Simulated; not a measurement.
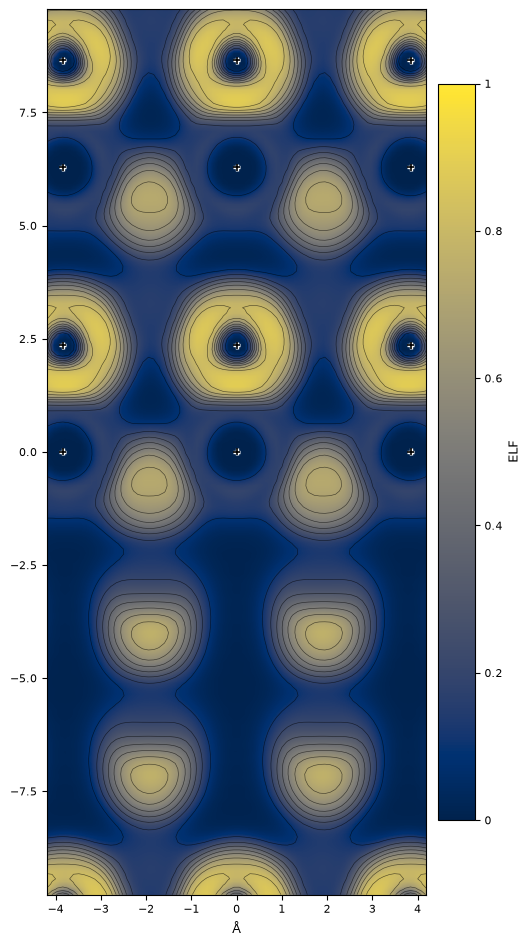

The electron localisation function on a plane through atoms (crosses mark nuclei in the plane).

Theory: DFT PBE, scalar-relativistic, plane waves, PAW.

Candidates:
A. Ru, a = 2.72 Å, b = 2.72 Å, c = 4.30 Å, α = 90.00°, β = 90.00°, γ = 120.00°. Space group P6₃/mmc; computed without spin polarisation.
B. AlSi39 (cell charge +1, with a compensating background) (cell with a defect), a = 10.23 Å, b = 10.23 Å, c = 10.23 Å, α = 106.60°, β = 106.60°, γ = 115.38°. 
C. ZnS, a = 3.85 Å, b = 3.85 Å, c = 18.87 Å, α = 90.00°, β = 90.00°, γ = 120.00°. Space group P6₃mc; a structure from a database of computed crystals, not necessarily the ambient phase.

Which system is this?

Answer. Candidate C: ZnS on the (100) plane of the conventional cell, which holds Zn and S. Zn–S (2.36 Å): the ELF peaks at about 0.90 in the valence shell of S, 0.9 Å from its nucleus, and is about 0.55 at the midpoint.

Timing: 3 timed runs behind this (inputs of 2 to 40 atoms) took 4.9 to 86 s of wall time each, on 4 threads of various Arm Neoverse and Intel Xeon processors. The hosts were shared with other jobs. The program was a development build.
